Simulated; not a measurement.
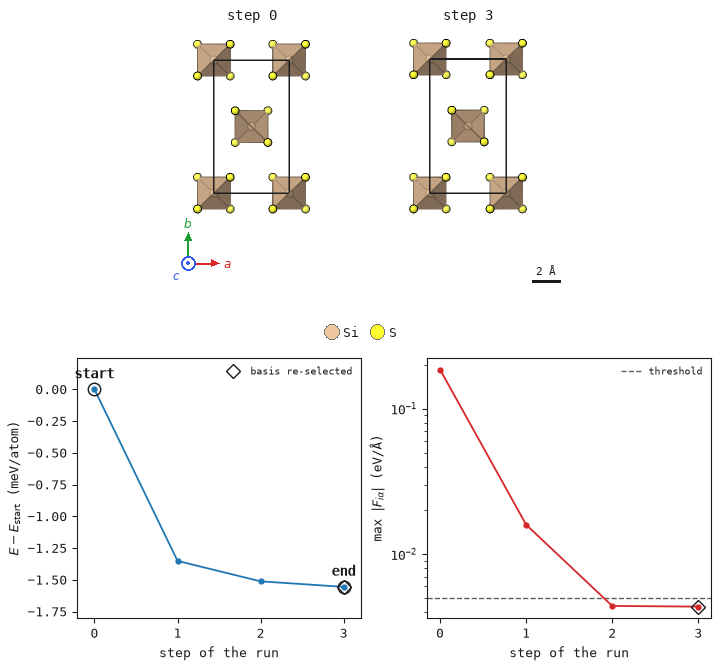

First and last geometry of a relaxation of solid SiS$_{2}$ (built on the measured structure type), with the history of the run. Style: polyhedral. Shown: the conventional cell (2 times the calculation's cell), along the c axis. Lengths and directions refer to the drawn axes.

Method: DFT, r2SCAN+rVV10, plane waves, PAW.

Input file:
```yaml
crystal:
  lattice:
    - [-2.7058786714, 4.7776978886, 2.7637768342]
    - [2.7058786714, -4.7776978886, 2.7637768342]
    - [2.7058786714, 4.7776978886, -2.7637768342]
  atoms:
    - { symbol: Si, position: [0.75, 0.75, 0.0] }
    - { symbol: Si, position: [0.25, 0.25, 0.0] }
    - { symbol: S, position: [0.1193990326, 0.2167529233, 0.336151956] }
    - { symbol: S, position: [0.8806009674, 0.7832470767, 0.663848044] }
    - { symbol: S, position: [0.6193990326, 0.2832470767, 0.9026461093] }
    - { symbol: S, position: [0.3806009674, 0.7167529233, 0.0973538907] }
kpoints:
  mp_grid: { grid: [6, 6, 6] }
hamiltonian:
  xc: r2scan
  dispersion: rvv10
scf:
  occupations: { method: fermi_dirac, width: 0.02 }
relax:
  f_tol: 0.005
  cell: {}
output:
  write_density: true
  write_potential: true
  elf: true
  volumetric_format: npy
```

Command:
```bash
dft run input.yaml --threads 2 --pin off --max-ram 18432MiB --backend cpu --events-out ev --progress --plain --runs-dir out
```

### Did the run converge, and what did it change?

It converged. After 2 accepted moves (3 points after the start) the energy has fallen by 1.6 meV per atom. Largest force component: 0.19 eV/Å at the start, 0.0044 eV/Å at the end. The pressure goes from −0.68 to −0.03 GPa. At 1 point the geometry stayed and the basis and grid were re-selected for the new cell (energy shift of less than 0.05 meV per atom at most each time). The largest moves relative to the cell, 0.029 Å, are those of S3, S4, S5 and S6. S4 goes along [3 1 0]. Si stays in place. The volume changes by +2.2 %, with a 5.412 → 5.487 Å (+1.4 %), b 9.555 → 9.636 Å (+0.8 %), c 5.528 → 5.523 Å (−0.1 %). Near-neighbour distances that change, for instance: Si1–S3 2.142 → 2.133 Å. The space group stays Ibam (No. 72). The run took 52 s on 2 threads of AMD EPYC 7R13 Processor (Zen 3), with other jobs on the host, peak memory 1.4 GiB.

```
step  E − E(0), meV/atom  largest force component, eV/Å  pressure, GPa  volume, Å³/atom                      note
   0                0.00                         0.1858          -0.68           23.820                          
   1               -1.35                         0.0159          -0.13           24.430                          
   2               -1.51                         0.0044          -0.03           24.335                          
   3               -1.56                         0.0044          -0.03           24.335  same geometry, new basis
```
